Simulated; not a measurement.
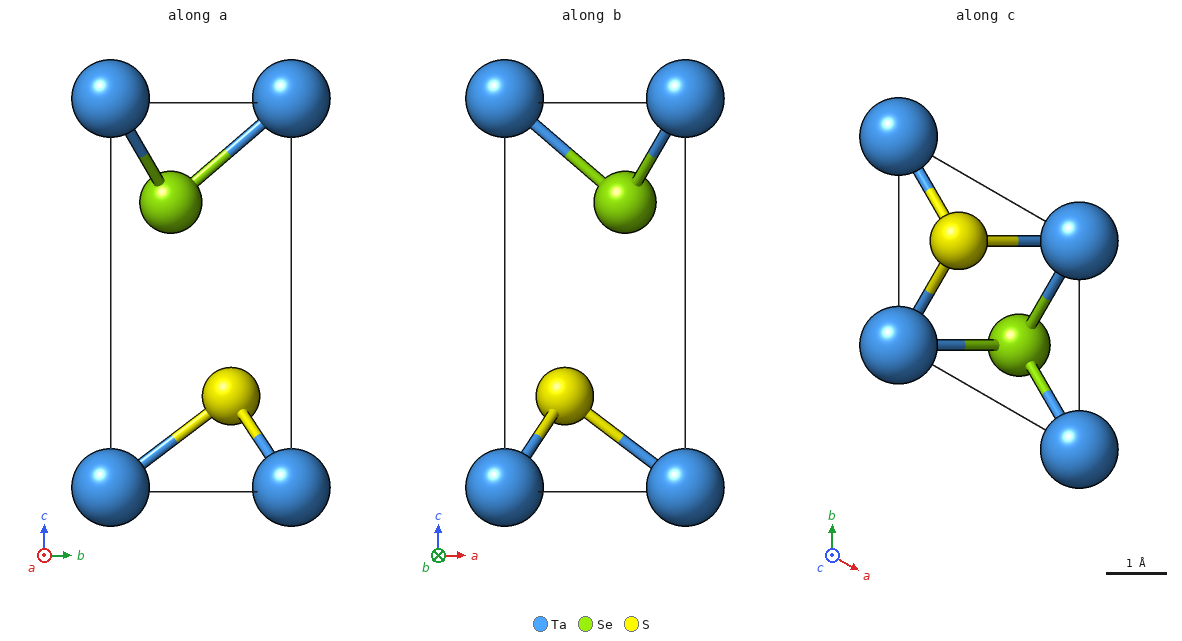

An orthographic ball-and-stick view of the structure, along the a axis, along the b axis and along the c axis. Lines trace the edges of the conventional unit cell.

The composition is TaSeS.

What lies around S?

Three Ta in a trigonal pyramidal arrangement at about 2.5 Å.

Describe the environment of the Se atoms.

Each Se has three Ta in a trigonal pyramidal arrangement at about 2.7 Å.

How do the bonded atoms link up through the crystal?

The contacts within bonding distance build TaSeS layers parallel to (001).

The initial geometry was a structure listed in the Materials Project. Earlier steps of the study may have refined or changed the cell and positions. It was run through an electronic-structure code as a DFT input.

At this level of theory the cell isn't at rest (stretched, at -6 GPa and forces up to 1.0 eV/Å), so its distances can differ from those at equilibrium, the more so the softer the solid.

Timing: the PBE single point behind this (3 atoms in its input) took 4.5 s of wall time on one thread (processor not recorded). The command was `dft run input.yaml --threads 1 --pin off --max-ram 1331MiB --backend cpu --events-out ev --progress --plain --runs-dir out`. The program was a development build.
